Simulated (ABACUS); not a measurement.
## Single-point calculation at one volume of an equation of state, with input and output: Ni (part 2 of 2)

The same run, continued: Ni (Fm-3m, 1 atom in the cell); Kohn-Sham DFT of a periodic cell, PBE, PseudoDojo NC SR 0.4.1 PBE standard, spin-polarised (ABACUS 3.10.1); cutoff 1360.57 eV, 13×13×13 k-mesh, fermi-dirac of 0.05 eV, collinear spins. The structure derives from a Materials Project entry. It belongs to a series of runs on one base structure; here: volume scaled by 0.98.

Geometry of the input (Å; fractional positions):
```
0.0000  1.7259  1.7259
1.7259  0.0000  1.7259
1.7259  1.7259  0.0000
Ni 0.0000  0.0000  0.0000
```

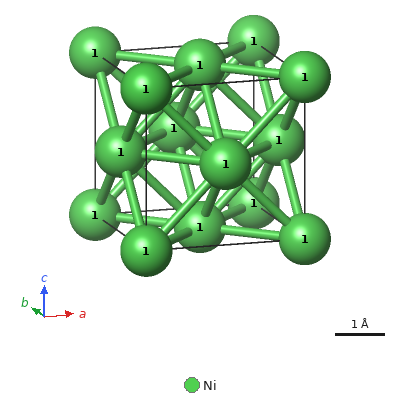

*The structure as given in the input (ball-and-stick view of the cell 4 times as large as that of the calculation, set on its symmetry axes, seen slightly off an axis; atoms are numbered from 1 in the order of the input).*

Output, continued:
```
----------------------------------------------------------
 E_KohnSham     -335.5775678513      -4565.7670437597
 E_Harris       -335.6019566684      -4566.0988706396
 E_Fermi        1.4676148672         19.9679246636
----------------------------------------------------------

 LCAO ALGORITHM --------------- ION=   1  ELEC=   4--------------------------------
          total magnetism (Bohr mag/cell) = 0.631711
       absolute magnetism (Bohr mag/cell) = 0.719447
                        nelec for spin up = 9.31586
                      nelec for spin down = 8.68414

 Density error is 0.00103040895289
----------------------------------------------------------
     Energy           Rydberg                 eV
----------------------------------------------------------
 E_KohnSham     -335.5775858355      -4565.7672884466
 E_Harris       -335.5228482125      -4565.0225448795
 E_Fermi        1.4673501267         19.9643226839
----------------------------------------------------------

 LCAO ALGORITHM --------------- ION=   1  ELEC=   5--------------------------------
          total magnetism (Bohr mag/cell) = 0.630143
       absolute magnetism (Bohr mag/cell) = 0.718903
                        nelec for spin up = 9.31507
                      nelec for spin down = 8.68493

 Density error is 0.000286880271628
----------------------------------------------------------
     Energy           Rydberg                 eV
----------------------------------------------------------
 E_KohnSham     -335.5775891373      -4565.7673333706
 E_Harris       -335.5808630898      -4565.8118777794
 E_Fermi        1.4678757684         19.9714744059
----------------------------------------------------------

 LCAO ALGORITHM --------------- ION=   1  ELEC=   6--------------------------------
          total magnetism (Bohr mag/cell) = 0.63052
       absolute magnetism (Bohr mag/cell) = 0.71906
                        nelec for spin up = 9.31526
                      nelec for spin down = 8.68474

 Density error is 0.000108589145288
----------------------------------------------------------
     Energy           Rydberg                 eV
----------------------------------------------------------
 E_KohnSham     -335.5775892025      -4565.7673342570
 E_Harris       -335.5802263757      -4565.8032148396
 E_Fermi        1.4679373951         19.9723128804
----------------------------------------------------------

 LCAO ALGORITHM --------------- ION=   1  ELEC=   7--------------------------------
          total magnetism (Bohr mag/cell) = 0.630454
       absolute magnetism (Bohr mag/cell) = 0.719049
                        nelec for spin up = 9.31523
                      nelec for spin down = 8.68477

 Density error is 6.54473477479e-05
----------------------------------------------------------
     Energy           Rydberg                 eV
----------------------------------------------------------
 E_KohnSham     -335.5775892290      -4565.7673346183
 E_Harris       -335.5762454919      -4565.7490521366
 E_Fermi        1.4678592945         19.9712502673
----------------------------------------------------------

 LCAO ALGORITHM --------------- ION=   1  ELEC=   8--------------------------------
          total magnetism (Bohr mag/cell) = 0.63047
       absolute magnetism (Bohr mag/cell) = 0.719045
                        nelec for spin up = 9.31524
                      nelec for spin down = 8.68476

 Density error is 4.82840139725e-06
----------------------------------------------------------
     Energy           Rydberg                 eV
----------------------------------------------------------
 E_KohnSham     -335.5775892312      -4565.7673346473
 E_Harris       -335.5775285131      -4565.7665085352
 E_Fermi        1.4678742997         19.9714544231
----------------------------------------------------------

 LCAO ALGORITHM --------------- ION=   1  ELEC=   9--------------------------------
          total magnetism (Bohr mag/cell) = 0.630476
       absolute magnetism (Bohr mag/cell) = 0.719047
                        nelec for spin up = 9.31524
                      nelec for spin down = 8.68476

 Density error is 2.03643413443e-06
----------------------------------------------------------
     Energy           Rydberg                 eV
----------------------------------------------------------
 E_KohnSham     -335.5775892310      -4565.7673346455
 E_Harris       -335.5775984167      -4565.7674596228
 E_Fermi        1.4678761369         19.9714794206
----------------------------------------------------------

 LCAO ALGORITHM --------------- ION=   1  ELEC=  10--------------------------------
          total magnetism (Bohr mag/cell) = 0.630475
       absolute magnetism (Bohr mag/cell) = 0.719047
                        nelec for spin up = 9.31524
                      nelec for spin down = 8.68476

 Density error is 2.54771800583e-07
----------------------------------------------------------
     Energy           Rydberg                 eV
----------------------------------------------------------
 E_KohnSham     -335.5775892311      -4565.7673346463
 E_Harris       -335.5775892968      -4565.7673355404
 E_Fermi        1.4678753895         19.9714692508
----------------------------------------------------------

 LCAO ALGORITHM --------------- ION=   1  ELEC=  11--------------------------------
          total magnetism (Bohr mag/cell) = 0.630475
       absolute magnetism (Bohr mag/cell) = 0.719046
                        nelec for spin up = 9.31524
                      nelec for spin down = 8.68476

 Density error is 1.19172094502e-07
----------------------------------------------------------
     Energy           Rydberg                 eV
----------------------------------------------------------
 E_KohnSham     -335.5775892311      -4565.7673346457
 E_Harris       -335.5775895894      -4565.7673395216
 E_Fermi        1.4678753057         19.9714681110
----------------------------------------------------------

 LCAO ALGORITHM --------------- ION=   1  ELEC=  12--------------------------------
          total magnetism (Bohr mag/cell) = 0.630475
       absolute magnetism (Bohr mag/cell) = 0.719047
                        nelec for spin up = 9.31524
                      nelec for spin down = 8.68476

 Density error is 5.08709063626e-08
----------------------------------------------------------
     Energy           Rydberg                 eV
----------------------------------------------------------
 E_KohnSham     -335.5775892310      -4565.7673346447
 E_KS(sigma->0) -335.5771315004      -4565.7611069006
 E_Harris       -335.5775892825      -4565.7673353454
 E_band         -18.7270077238       -254.7940115343
 E_one_elec     -155.6188629130      -2117.3032518983
 E_Hartree      90.6685127068        1233.6084019975
 E_xc           -42.8943438450       -583.6074882626
 E_Ewald        -227.7319797186      -3098.4525409933
 E_entropy(-TS) -0.0009154612        -0.0124554880
 E_descf        0.0000000000         0.0000000000
 E_exx          0.0000000000         0.0000000000
 E_Fermi        1.4678753164         19.9714682567
----------------------------------------------------------

 charge density convergence is achieved
 final etot is -4565.7673346 eV
 EFERMI = 19.971468257 eV

 STATE ENERGY(eV) AND OCCUPATIONS    NSPIN == 2
SPIN UP :
 1/84 kpoint (Cartesian) = 0.0000 0.0000 0.0000 (302 pws)
       1       -83.7790    0.000455166
       2       -44.0369    0.000455166
       3       -44.0369    0.000455166
       4       -44.0369    0.000455166
       5        10.4537    0.000455166
       6        17.3223    0.000455166
       7        17.3223    0.000455166
       8        17.3223    0.000455166
       9        18.6172    0.000455166
      10        18.6172    0.000455166
      11        44.7967        0.00000
      12        48.6697        0.00000
      13        48.6697        0.00000
      14        48.6697        0.00000

 2/84 kpoint (Cartesian) = 0.022285 0.022285 0.022285 (305 pws)
       1       -83.7765     0.00364133
       2       -44.0524     0.00364133
       3       -44.0391     0.00364133
       4       -44.0391     0.00364133
       5        10.6948     0.00364133
       6        17.2571     0.00364133
       7        17.3775     0.00364133
       8        17.3775     0.00364133
       9        18.5937     0.00364133
      10        18.5937     0.00364133
      11        43.5293        0.00000
      12        46.4748        0.00000
      13        48.0069        0.00000
      14        48.0069        0.00000

 3/84 kpoint (Cartesian) = 0.044570 0.044570 0.044570 (304 pws)
       1       -83.7696     0.00364133
       2       -44.0954     0.00364133
       3       -44.0452     0.00364133
       4       -44.0452     0.00364133
       5        11.3952     0.00364133
       6        17.0991     0.00364133
       7        17.5018     0.00364133
       8        17.5018     0.00364133
       9        18.5634     0.00364133
      10        18.5634     0.00364133
      11        39.8786        0.00000
      12        45.5066        0.00000
      13        47.0726        0.00000
      14        47.0726        0.00000

 4/84 kpoint (Cartesian) = 0.066854 0.066854 0.066854 (302 pws)
       1       -83.7599     0.00364133
       2       -44.1557     0.00364133
       3       -44.0538     0.00364133
       4       -44.0538     0.00364133
       5        12.4656     0.00364133
       6        16.9678     0.00364133
       7        17.5741     0.00364133
       8        17.5741     0.00364133
       9        18.6397     0.00364133
      10        18.6397     0.00364133
      11        35.8717        0.00000
      12        44.8724        0.00000
      13        46.3645        0.00000
      14        46.3645        0.00000

 5/84 kpoint (Cartesian) = 0.089139 0.089139 0.089139 (302 pws)
       1       -83.7495     0.00364133
       2       -44.2194     0.00364133
       3       -44.0629     0.00364133
       4       -44.0629     0.00364133
       5        13.6535     0.00364133
       6        17.1229     0.00364133
       7        17.5212     0.00364133
       8        17.5212     0.00364133
       9        18.8721     0.00364133
      10        18.8721     0.00364133
      11        32.0765        0.00000
      12        44.1741        0.00000
      13        45.9159        0.00000
      14        45.9159        0.00000

 6/84 kpoint (Cartesian) = 0.11142 0.11142 0.11142 (301 pws)
       1       -83.7410     0.00364133
       2       -44.2720     0.00364133
       3       -44.0704     0.00364133
       4       -44.0704     0.00364133
       5        14.4491     0.00364133
       6        17.4194     0.00364133
       7        17.4194     0.00364133
       8        17.9830     0.00364133
       9        19.1411     0.00364133
      10        19.1411     0.00364133
      11        28.7327    2.90030e-79
      12        43.5457        0.00000
      13        45.7016        0.00000
      14        45.7016        0.00000

[... levels at 162 further k points ...]

-------------------------------------------------
 Total Magnetism (uB)
-------------------------------------------------
                        Ni1         0.6304752215
-------------------------------------------------

 correction force for each atom along direction 1 is 3.05472e-15
 correction force for each atom along direction 2 is 3.32050e-14
 correction force for each atom along direction 3 is 3.61363e-14
------------------------------------------------------------------------------------------
 TOTAL-FORCE (eV/Angstrom)
------------------------------------------------------------------------------------------
                       Ni1         0.0000000000         0.0000000000         0.0000000000
------------------------------------------------------------------------------------------

----------------------------------------------------------------
 TOTAL-STRESS (KBAR)
----------------------------------------------------------------
       141.7174848764        -0.0000000000         0.0000000000
         0.0000000000       141.7174848764         0.0000000000
        -0.0000000000        -0.0000000000       141.7174848764
----------------------------------------------------------------
 TOTAL-PRESSURE: 141.717485 KBAR

 --------------------------------------------
 !FINAL_ETOT_IS -4565.7673346446581490 eV
 --------------------------------------------
```

Standard output:
```
ABACUS v3.10.1

               Atomic-orbital Based Ab-initio Computation at UStc

%%%%%%%%%%%%%%%%%%%%%%%%%%%%%%%%%%%%%%%%%%%%%%%%%%%%%%%%%%%%%%%%%%%%%%%%%%%%%%%%%%%%%%%%%%%%%%%%%%%%%%%%%
 Warning: the number of valence electrons in pseudopotential > 10 for Ni: [Ar] 3d8 4s2
 Pseudopotentials with additional electrons can yield (more) accurate outcomes, but may be less efficient.
 If you're confident that your chosen pseudopotential is appropriate, you can safely ignore this warning.
%%%%%%%%%%%%%%%%%%%%%%%%%%%%%%%%%%%%%%%%%%%%%%%%%%%%%%%%%%%%%%%%%%%%%%%%%%%%%%%%%%%%%%%%%%%%%%%%%%%%%%%%%

 UNIFORM GRID DIM        : 30 * 30 * 30
 UNIFORM GRID DIM(BIG)   : 15 * 15 * 15
 ---------------------------------------------------------
 Self-consistent calculations for electrons
 ---------------------------------------------------------
 SPIN    KPOINTS         PROCESSORS  THREADS     NBASE
 2       168             4           4           35
 ---------------------------------------------------------
 Use Systematically Improvable Atomic bases
 ---------------------------------------------------------
 ELEMENT ORBITALS        NBASE       NATOM       XC
 Ni      4s3p3d1f-7au    35          1
 ---------------------------------------------------------
 Initial plane wave basis and FFT box
 ---------------------------------------------------------
 -------------------------------------------
 SELF-CONSISTENT :
 -------------------------------------------
 START CHARGE      : atomic
 ITER      TMAG       AMAG        ETOT/eV          EDIFF/eV         DRHO
 GE1      6.52e-01   6.95e-01  -4.56575022e+03   0.00000000e+00   2.1984e-02
 GE2      6.16e-01   7.14e-01  -4.56576764e+03  -1.74217179e-02   1.1773e-02
 GE3      6.30e-01   7.19e-01  -4.56576704e+03   5.99012565e-04   4.8583e-03
 GE4      6.32e-01   7.19e-01  -4.56576729e+03  -2.44686918e-04   1.0304e-03
 GE5      6.30e-01   7.19e-01  -4.56576733e+03  -4.49239697e-05   2.8688e-04
 GE6      6.31e-01   7.19e-01  -4.56576733e+03  -8.86431394e-07   1.0859e-04
 GE7      6.30e-01   7.19e-01  -4.56576733e+03  -3.61331406e-07   6.5447e-05
 GE8      6.30e-01   7.19e-01  -4.56576733e+03  -2.89628465e-08   4.8284e-06
 GE9      6.30e-01   7.19e-01  -4.56576733e+03   1.80046214e-09   2.0364e-06
 GE10     6.30e-01   7.19e-01  -4.56576733e+03  -8.71615478e-10   2.5477e-07
 GE11     6.30e-01   7.19e-01  -4.56576733e+03   6.20262301e-10   1.1917e-07
 GE12     6.30e-01   7.19e-01  -4.56576733e+03   1.07115123e-09   5.0871e-08
----------------------------------------------------------------
 TOTAL-STRESS (KBAR)
----------------------------------------------------------------
       141.7174848764        -0.0000000000         0.0000000000
         0.0000000000       141.7174848764         0.0000000000
        -0.0000000000        -0.0000000000       141.7174848764
----------------------------------------------------------------
 TOTAL-PRESSURE: 141.717485 KBAR
```
